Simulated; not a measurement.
Geometry relaxation, with input and output: Al$_{8}$Sb$_{8}$H$_{2}$O (part 1 of 3)

System: Al$_{8}$Sb$_{8}$H$_{2}$O (slab, 19 atoms in the cell).
Method: DFT PBE+D3(BJ), scalar-relativistic, plane waves, PAW, no spin polarisation.

The structure derives from an entry of the Crystallography Open Database. The input holds or restrains some coordinates. Forces given for the steps count only the free coordinates. It belongs to a series of runs on one base structure; here: 1 H2O a cell, flat, over a top Al site. Figures and captions count atoms from 1; the log counts them from 0 in places.

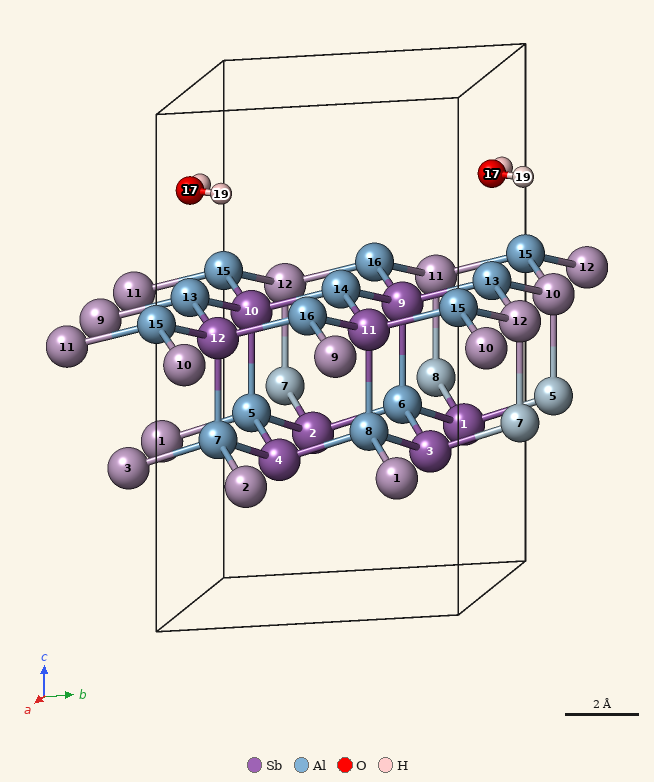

Fig. 1: The structure as given in the input (ball-and-stick view of the cell of the calculation, with the vacuum cut short, seen slightly off an axis; neighbours outside the cell are drawn fainter; atoms are numbered from 1 in the order of the input). An atom can appear more than once, as a periodic image.

**Key numbers**

| quantity | value |
| --- | --- |
| outcome | converged under the restraints of the input |
| electrons treated | 152 |
| free energy | −56775.3803 eV |
| work function, top face | 3.22 eV |
| work function, bottom face | 5.25 eV |
| Fermi energy | −0.640 eV |
| gap on the k-point mesh | none (metallic) |
| final volume | 1469.48 Å³ |
| work function (upper face) | 3.22 eV |
| largest force (length of the vector) at the end, held atoms and coordinates included | 0.333 eV/Å |
| hardware | 4 threads of Arm Neoverse V2, 24 GiB of memory available, shared host |
| wall time | 2.8 min (CPU time 11 min) |
| peak memory | 3 GiB |

The program warns: the exchange-correlation potential is rough where the density is thin.

**Input file**
```yaml
crystal:
  lattice:
    - [8.6961437644, 0.0, 0.0]
    - [-4.3480718822, 7.531081415, 0.0]
    - [0.0, 0.0, 22.4377322818]
  atoms:
    - { symbol: Sb, position: [0.1666666667, 0.8333333333, 0.3565422699] }
    - { symbol: Sb, position: [0.1666666667, 0.3333333333, 0.3565422699] }
    - { symbol: Sb, position: [0.6666666667, 0.8333333333, 0.3565422699] }
    - { symbol: Sb, position: [0.6666666667, 0.3333333333, 0.3565422699] }
    - { symbol: Al, position: [0.3333333333, 0.1666666667, 0.3960982484] }
    - { symbol: Al, position: [0.3333333333, 0.6666666667, 0.3960982484] }
    - { symbol: Al, position: [0.8333333333, 0.1666666667, 0.3960982484] }
    - { symbol: Al, position: [0.8333333333, 0.6666666667, 0.3960982484] }
    - { symbol: Sb, position: [0.3333333333, 0.6666666667, 0.5222032256] }
    - { symbol: Sb, position: [0.3333333333, 0.1666666667, 0.5222032256] }
    - { symbol: Sb, position: [0.8333333333, 0.6666666667, 0.5222032256] }
    - { symbol: Sb, position: [0.8333333333, 0.1666666667, 0.5222032256] }
    - { symbol: Al, position: [0.5, 0.0, 0.5538393111] }
    - { symbol: Al, position: [0.5, 0.5, 0.5538393111] }
    - { symbol: Al, position: [0.0, 0.0, 0.5538393111] }
    - { symbol: Al, position: [0.0, 0.5, 0.5538393111] }
    - { symbol: O, position: [0.5, 0.0, 0.6866513066] }
    - { symbol: H, position: [0.3908147586, 0.0088483843, 0.6866513066] }
    - { symbol: H, position: [0.5982807128, 0.1247975456, 0.6866513066] }
basis:
  ecutwfc: 420
kpoints:
  mp_grid: { grid: [2, 2, 1] }
hamiltonian:
  xc: pbe
  dispersion: d3bj
scf:
  occupations: { method: gaussian, width: 0.05 }
output:
  forces: true
  eigenvalues: true
  write_density: true
  write_potential: true
  elf: true
  volumetric_format: npy
relax:
  adjacent_minimum: "off"
  f_tol: 0.04
  max_steps: 100
  constraints: [{ sites: [0, 1, 2, 3, 4, 5, 6, 7] }]
efield:
  axis: 3
  dipole_correction: true
  ramp_width: 0.04
```

Command:
```bash
dft run input.yaml --threads 4 --pin off --max-ram 10240MiB --backend cpu --events-out ev --progress --plain --runs-dir out
```

**The program's output**
```
Engine: dft, aarch64-unknown-linux-gnu
Pseudopotentials: kind: paw
Pseudopotential: Sb, paw, valence charge 15, recommended cutoff 420 eV (normal), Sb.paw
Pseudopotential: Al, paw, valence charge 3, recommended cutoff 420 eV (normal), Al.paw
Pseudopotential: O, paw, valence charge 6, recommended cutoff 420 eV (normal), O.paw
Pseudopotential: H, paw, valence charge 1, recommended cutoff 420 eV (normal), H.paw
Functional definition: PBE
  parameter kappa = 0.804
  parameter beta = 0.06672455060314922
  exchange = pbe_x(kappa = kappa, mu = beta*pi^2/3)
  correlation = pbe_c(beta = beta)
Crystal: 19 atoms, lattice volume = 1469.478 Å³
Basis set: ecut = 420 eV, 28917 PW (Γ), exchange–correlation on 120×120×300 points (8 copies of the dense FFT grid, shifted against one another)
Bands: 95, of which v1, the nominal top of the filled ones, is band 76 counted from 1 (75 counted from 0)
Symmetry: 1 space group operations
Space group: P1 (ITA 1), of the structure as read, at distance tolerance 1.1e-4 Å
k-points: 4
Non-local potential: Sb, projectors of the file, l = 0: 2, l = 1: 2, l = 2: 2, l = 3: 2
Non-local potential: Al, projectors of the file, l = 0: 2, l = 1: 2, l = 2: 1
Non-local potential: O, projectors of the file, l = 0: 2, l = 1: 2, l = 2: 1
Non-local potential: H, projectors of the file, l = 0: 2, l = 1: 1
PAW form: soft (Blöchl's): semilocal exchange-correlation on the pseudo side does not see the compensation charge
PAW one-centre angular grid: Sb, 590 points (default); XC on 64 Gauss nodes
PAW one-centre angular grid: Al, 110 points (default); XC on 64 Gauss nodes
PAW one-centre angular grid: O, 110 points (default); XC on 64 Gauss nodes
PAW one-centre angular grid: H, 110 points (default); XC on 64 Gauss nodes
Initial density: superposition of atomic densities (neutral atoms: chi_scale 0, normalization atom), corrected by the library's trained network
Initial wavefunctions: pseudopotential atomic-orbital guess
Functional: x = pbe(κ = 0.804, μ = 0.2195149727645171), c = pbe(β = 0.06672455060314922)
SCF iter   1: F=—  HF=-56775.123178 eV  |F-HF|=—  |Δ(HF+E_count)|=         —  Δρ=2.78e-3  dr2=2.60e0  ethr=1.77e-3  p=0.405 e·Å  D=4.98e-2 V/Å  ΔV_dip=-1.12 eV  dr2_dipole=1.12e0  V_vac-E_F(+/−)=3.96/5.08 eV  ⟨swp⟩=11.0  Hψ=1912  notcnv=0  defer=7
efield: sawtooth ramp at fractional position 0.0016 (placed from the atoms, in the widest stretch of the axis that holds none; the zero of the levels goes with the place), width 0.0400; the density the first Hamiltonian is built on has a dipole p = 0.405 e·Å; the dipole correction subtracts the counter field D = 4.98e-2 V/Å, which shifts the + side's vacuum level by -1.12 eV against the − side's; the planar-averaged density in the ramp window peaks in size at 5.7e-5 e/Å³
preconditioner: auto → Resta (q_TF=auto, 1.869 Å⁻¹)  ε∞=2.3  [insulator: Δε(μ)=0.659 eV  Ē_g=7.053 eV  σ=0.050 eV  W_gap=1.00  n_scr=174 (ndim 8)  ℏωp=8.1 eV  f_vac=0.599  D(μ)=0.00/eV (n_scr^D=0)  ε∞_Penn≈2.3  vacuum switching on, ρ_ref=3.6e-3 e/Å³]
SCF iter   2: F=—  HF=-56777.751692 eV  |F-HF|=—  |Δ(HF+E_count)|=    2.63e0  Δρ=1.55e-2  dr2=6.97e1  ethr=1.71e-3  p=1.374 e·Å  D=1.69e-1 V/Å  ΔV_dip=-3.80 eV  dr2_dipole=2.90e1  V_vac-E_F(+/−)=2.29/6.09 eV  ⟨swp⟩=3.0  Hψ=551  notcnv=0  defer=50  recentre
preconditioner: auto → LDOS  [metal: Δε(μ)=0.012 eV  Ē_g=6.819 eV  σ=0.050 eV  W_gap=0.14  n_scr=174 (ndim 8)  ℏωp=8.1 eV  f_vac=0.599  D(μ)=31.30/eV (n_scr^D=188)  β→1.0]
SCF iter   3: F=—  HF=-56774.979660 eV  |F-HF|=—  |Δ(HF+E_count)|=    2.77e0  Δρ=2.09e-3  dr2=1.50e0  ethr=1.71e-3  p=0.493 e·Å  D=6.07e-2 V/Å  ΔV_dip=-1.36 eV  dr2_dipole=6.38e-1  V_vac-E_F(+/−)=3.74/5.10 eV  ⟨swp⟩=3.0  Hψ=528  notcnv=0  defer=10
SCF iter   4: F=—  HF=-56774.836155 eV  |F-HF|=—  |Δ(HF+E_count)|=   1.44e-1  Δρ=1.23e-3  dr2=4.09e-1  ethr=9.87e-4  p=0.640 e·Å  D=7.88e-2 V/Å  ΔV_dip=-1.77 eV  dr2_dipole=1.68e-1  V_vac-E_F(+/−)=3.38/5.14 eV  ⟨swp⟩=1.0  Hψ=440  notcnv=0  defer=42
SCF iter   5: F=—  HF=-56774.860868 eV  |F-HF|=—  |Δ(HF+E_count)|=   2.47e-2  Δρ=3.45e-3  dr2=2.82e0  ethr=2.69e-4  p=0.822 e·Å  D=1.01e-1 V/Å  ΔV_dip=-2.27 eV  dr2_dipole=9.63e-1  V_vac-E_F(+/−)=2.91/5.18 eV  ⟨swp⟩=3.0  Hψ=441  notcnv=0  defer=50  recentre
SCF iter   6: F=—  HF=-56774.793264 eV  |F-HF|=—  |Δ(HF+E_count)|=   6.76e-2  Δρ=4.32e-4  dr2=5.85e-3  ethr=2.69e-4  p=0.757 e·Å  D=9.32e-2 V/Å  ΔV_dip=-2.09 eV  dr2_dipole=1.48e-4  V_vac-E_F(+/−)=3.04/5.13 eV  ⟨swp⟩=2.0  Hψ=458  notcnv=0  defer=50
SCF iter   7: F=—  HF=-56774.795532 eV  |F-HF|=—  |Δ(HF+E_count)|=   2.27e-3  Δρ=4.71e-4  dr2=4.23e-2  ethr=3.85e-6  p=0.749 e·Å  D=9.22e-2 V/Å  ΔV_dip=-2.07 eV  dr2_dipole=1.37e-2  V_vac-E_F(+/−)=3.03/5.10 eV  ⟨swp⟩=2.0  Hψ=443  notcnv=0  defer=50
SCF iter   8: F=—  HF=-56774.793014 eV  |F-HF|=—  |Δ(HF+E_count)|=   2.52e-3  Δρ=1.26e-4  dr2=1.94e-3  ethr=3.85e-6  p=0.772 e·Å  D=9.51e-2 V/Å  ΔV_dip=-2.13 eV  dr2_dipole=6.92e-4  V_vac-E_F(+/−)=2.96/5.10 eV  ⟨swp⟩=2.0  Hψ=459  notcnv=0  defer=50
SCF iter   9: F=—  HF=-56774.792962 eV  |F-HF|=—  |Δ(HF+E_count)|=   5.22e-5  Δρ=7.63e-5  dr2=7.20e-4  ethr=1.27e-6  p=0.766 e·Å  D=9.44e-2 V/Å  ΔV_dip=-2.12 eV  dr2_dipole=2.09e-4  V_vac-E_F(+/−)=2.98/5.09 eV  ⟨swp⟩=1.8  Hψ=400  notcnv=0  defer=50
SCF iter  10: F=—  HF=-56774.793022 eV  |F-HF|=—  |Δ(HF+E_count)|=   6.01e-5  Δρ=9.45e-5  dr2=1.72e-3  ethr=4.74e-7  p=0.766 e·Å  D=9.43e-2 V/Å  ΔV_dip=-2.12 eV  dr2_dipole=5.40e-4  V_vac-E_F(+/−)=2.98/5.09 eV  ⟨swp⟩=1.8  Hψ=333  notcnv=0  defer=50  recentre
SCF iter  11: F=—  HF=-56774.792959 eV  |F-HF|=—  |Δ(HF+E_count)|=   6.25e-5  Δρ=4.64e-5  dr2=3.52e-4  ethr=4.74e-7  p=0.766 e·Å  D=9.44e-2 V/Å  ΔV_dip=-2.12 eV  dr2_dipole=1.04e-4  V_vac-E_F(+/−)=2.98/5.09 eV  ⟨swp⟩=1.0  Hψ=330  notcnv=0  defer=50
SCF iter  12: F=-56774.792942 eV  HF=-56774.792946 eV  |F-HF|=4.34e-6  |Δ(HF+E_count)|=   1.31e-5  Δρ=1.98e-5  dr2=6.26e-6  ethr=2.63e-8  p=0.767 e·Å  D=9.44e-2 V/Å  ΔV_dip=-2.12 eV  dr2_dipole=1.28e-7  V_vac-E_F(+/−)=2.97/5.09 eV  ⟨swp⟩=25.0  Hψ=4072  notcnv=0
SCF 1 converged in 12 iterations: F = -56774.792942 eV  dr2 = 6.26e-6
  greatest PAW one-centre occupation: 0.995 electrons in one spin orbital (limit 2), on the Sb atom at site 3 (counted from 0), in its partial waves of l = 2
relax step   1: F+E_penalty+E_count = -56774.79294195 eV  Δ(F+E_penalty+E_count) = +0.000e0 eV  max|allowed force component| = 7.625e-1 eV/Å  Δτ_max = 0.0000 Å  (12 SCF iters, dr2 threshold 4.00e-5 eV, accepted)
Initial density: handed on by an earlier stage of this run
Initial wavefunctions: those handed on with the density
iter 1 solved again at ethr=1.35e-4 eV; its pass at ethr=3.10e-3 eV (dr2=2.05e-1 eV) is discarded
SCF iter   1: F=—  HF=-56774.922750 eV  |F-HF|=—  |Δ(HF+E_count)|=         —  Δρ=5.16e-3  dr2=2.04e-1  ethr=1.35e-4  p=0.767 e·Å  D=9.44e-2 V/Å  ΔV_dip=-2.12 eV  dr2_dipole=1.07e-4  V_vac-E_F(+/−)=2.98/5.10 eV  ⟨swp⟩=2.0  Hψ=1390  notcnv=0  defer=42
efield: sawtooth ramp at fractional position 0.0016 (handed on by an earlier solve), width 0.0400; the density the first Hamiltonian is built on has a dipole p = 0.767 e·Å; the dipole correction subtracts the counter field D = 9.44e-2 V/Å, which shifts the + side's vacuum level by -2.12 eV against the − side's; the planar-averaged density in the ramp window peaks in size at 4.5e-7 e/Å³
preconditioner: auto → LDOS  [insulator: Δε(μ)=0.067 eV  Ē_g=6.953 eV  σ=0.050 eV  W_gap=0.65  n_scr=174 (ndim 8)  ℏωp=8.1 eV  f_vac=0.599  D(μ)=15.82/eV (n_scr^D=50)  ε∞_Penn≈2.4  β→1.0]
SCF iter   2: F=—  HF=-56774.891123 eV  |F-HF|=—  |Δ(HF+E_count)|=   3.16e-2  Δρ=1.74e-3  dr2=5.02e-2  ethr=1.34e-4  p=0.922 e·Å  D=1.14e-1 V/Å  ΔV_dip=-2.55 eV  dr2_dipole=1.48e-3  V_vac-E_F(+/−)=2.55/5.10 eV  ⟨swp⟩=4.8  Hψ=673  notcnv=0  defer=42
SCF iter   3: F=—  HF=-56774.877564 eV  |F-HF|=—  |Δ(HF+E_count)|=   1.36e-2  Δρ=1.10e-3  dr2=1.49e-2  ethr=3.30e-5  p=0.898 e·Å  D=1.11e-1 V/Å  ΔV_dip=-2.48 eV  dr2_dipole=1.63e-4  V_vac-E_F(+/−)=2.62/5.10 eV  ⟨swp⟩=3.0  Hψ=652  notcnv=0  defer=49
SCF iter   4: F=—  HF=-56774.873935 eV  |F-HF|=—  |Δ(HF+E_count)|=   3.63e-3  Δρ=1.64e-4  dr2=8.64e-4  ethr=9.80e-6  p=0.900 e·Å  D=1.11e-1 V/Å  ΔV_dip=-2.49 eV  dr2_dipole=7.05e-5  V_vac-E_F(+/−)=2.61/5.10 eV  ⟨swp⟩=3.0  Hψ=430  notcnv=0  defer=49
SCF iter   5: F=—  HF=-56774.873905 eV  |F-HF|=—  |Δ(HF+E_count)|=   2.99e-5  Δρ=5.82e-5  dr2=2.06e-4  ethr=5.69e-7  p=0.904 e·Å  D=1.11e-1 V/Å  ΔV_dip=-2.50 eV  dr2_dipole=1.74e-5  V_vac-E_F(+/−)=2.60/5.10 eV  ⟨swp⟩=2.0  Hψ=459  notcnv=0  defer=49
SCF iter   6: F=—  HF=-56774.873913 eV  |F-HF|=—  |Δ(HF+E_count)|=   7.78e-6  Δρ=3.01e-5  dr2=6.58e-5  ethr=1.36e-7  p=0.907 e·Å  D=1.12e-1 V/Å  ΔV_dip=-2.51 eV  dr2_dipole=1.11e-5  V_vac-E_F(+/−)=2.59/5.10 eV  ⟨swp⟩=2.0  Hψ=381  notcnv=0  defer=49
SCF iter   7: F=-56774.873910 eV  HF=-56774.873910 eV  |F-HF|=6.87e-7  |Δ(HF+E_count)|=   2.63e-6  Δρ=1.13e-5  dr2=3.58e-6  ethr=2.39e-8  p=0.908 e·Å  D=1.12e-1 V/Å  ΔV_dip=-2.51 eV  dr2_dipole=2.07e-7  V_vac-E_F(+/−)=2.59/5.10 eV  ⟨swp⟩=25.2  Hψ=4259  notcnv=0
SCF 2 converged in 7 iterations: F = -56774.873910 eV  dr2 = 3.58e-6
relax step   2: F+E_penalty+E_count = -56774.87390956 eV  Δ(F+E_penalty+E_count) = -8.097e-2 eV  max|allowed force component| = 1.251e0 eV/Å  Δτ_max = 0.1991 Å  (7 SCF iters, dr2 threshold 3.63e-5 eV, accepted)
[... from here on the SCF iterations and repeated set-up lines of each step are left out, up to the last step ...]
SCF 3 converged in 6 iterations: F = -56774.969113 eV  dr2 = 7.15e-5
relax step   3: F+E_penalty+E_count = -56774.96911324 eV  Δ(F+E_penalty+E_count) = -9.520e-2 eV  max|allowed force component| = 1.260e0 eV/Å  Δτ_max = 0.1951 Å  (6 SCF iters, dr2 threshold 9.79e-5 eV, accepted)
SCF 4 converged in 6 iterations: F = -56775.108352 eV  dr2 = 5.38e-5
relax step   4: F+E_penalty+E_count = -56775.10835193 eV  Δ(F+E_penalty+E_count) = -1.392e-1 eV  max|allowed force component| = 8.938e-1 eV/Å  Δτ_max = 0.1951 Å  (6 SCF iters, dr2 threshold 1.00e-4 eV, accepted)
SCF 5 converged in 6 iterations: F = -56775.189809 eV  dr2 = 8.08e-5
relax step   5: F+E_penalty+E_count = -56775.18980858 eV  Δ(F+E_penalty+E_count) = -8.146e-2 eV  max|allowed force component| = 4.560e-1 eV/Å  Δτ_max = 0.1949 Å  (6 SCF iters, dr2 threshold 1.00e-4 eV, accepted)
SCF 6 converged in 7 iterations: F = -56775.248958 eV  dr2 = 2.84e-5
relax step   6: F+E_penalty+E_count = -56775.24895773 eV  Δ(F+E_penalty+E_count) = -5.915e-2 eV  max|allowed force component| = 2.674e-1 eV/Å  Δτ_max = 0.1940 Å  (7 SCF iters, dr2 threshold 5.41e-5 eV, accepted)
SCF 7 converged in 8 iterations: F = -56775.282124 eV  dr2 = 5.37e-6
relax step   7: F+E_penalty+E_count = -56775.28212412 eV  Δ(F+E_penalty+E_count) = -3.317e-2 eV  max|allowed force component| = 3.471e-1 eV/Å  Δτ_max = 0.1918 Å  (8 SCF iters, dr2 threshold 1.86e-5 eV, accepted)
SCF 8 converged in 6 iterations: F = -56775.306389 eV  dr2 = 1.91e-5
relax step   8: F+E_penalty+E_count = -56775.30638908 eV  Δ(F+E_penalty+E_count) = -2.426e-2 eV  max|allowed force component| = 4.111e-1 eV/Å  Δτ_max = 0.1973 Å  (6 SCF iters, dr2 threshold 4.14e-5 eV, accepted)
SCF 9 converged in 6 iterations: F = -56775.322435 eV  dr2 = 4.81e-5
relax step   9: F+E_penalty+E_count = -56775.32243514 eV  Δ(F+E_penalty+E_count) = -1.605e-2 eV  max|allowed force component| = 3.460e-1 eV/Å  Δτ_max = 0.1951 Å  (6 SCF iters, dr2 threshold 1.00e-4 eV, accepted)
SCF 10 converged in 6 iterations: F = -56775.334689 eV  dr2 = 6.31e-5
relax step  10: F+E_penalty+E_count = -56775.33468946 eV  Δ(F+E_penalty+E_count) = -1.225e-2 eV  max|allowed force component| = 2.809e-1 eV/Å  Δτ_max = 0.1974 Å  (6 SCF iters, dr2 threshold 8.48e-5 eV, accepted)
SCF 11 converged in 7 iterations: F = -56775.353409 eV  dr2 = 2.06e-5
relax step  11: F+E_penalty+E_count = -56775.35340898 eV  Δ(F+E_penalty+E_count) = -1.872e-2 eV  max|allowed force component| = 4.187e-1 eV/Å  Δτ_max = 0.1931 Å  (7 SCF iters, dr2 threshold 5.20e-5 eV, accepted)
SCF 12 converged in 7 iterations: F = -56775.365351 eV  dr2 = 4.77e-5
relax step  12: F+E_penalty+E_count = -56775.36535098 eV  Δ(F+E_penalty+E_count) = -1.194e-2 eV  max|allowed force component| = 3.414e-1 eV/Å  Δτ_max = 0.1913 Å  (7 SCF iters, dr2 threshold 1.00e-4 eV, accepted)
SCF 13 converged in 8 iterations: F = -56775.372859 eV  dr2 = 1.53e-5
relax step  13: F+E_penalty+E_count = -56775.37285875 eV  Δ(F+E_penalty+E_count) = -7.508e-3 eV  max|allowed force component| = 3.175e-1 eV/Å  Δτ_max = 0.1992 Å  (8 SCF iters, dr2 threshold 7.75e-5 eV, accepted)
SCF 14 converged in 6 iterations: F = -56775.377837 eV  dr2 = 4.76e-5
relax step  14: F+E_penalty+E_count = -56775.37783729 eV  Δ(F+E_penalty+E_count) = -4.979e-3 eV  max|allowed force component| = 1.852e-1 eV/Å  Δτ_max = 0.0900 Å  (6 SCF iters, dr2 threshold 6.70e-5 eV, accepted)
SCF 15 converged in 6 iterations: F = -56775.380170 eV  dr2 = 9.24e-6
relax step  15: F+E_penalty+E_count = -56775.38016993 eV  Δ(F+E_penalty+E_count) = -2.333e-3 eV  max|allowed force component| = 6.232e-2 eV/Å  Δτ_max = 0.0410 Å  (6 SCF iters, dr2 threshold 1.17e-5 eV, accepted)
```
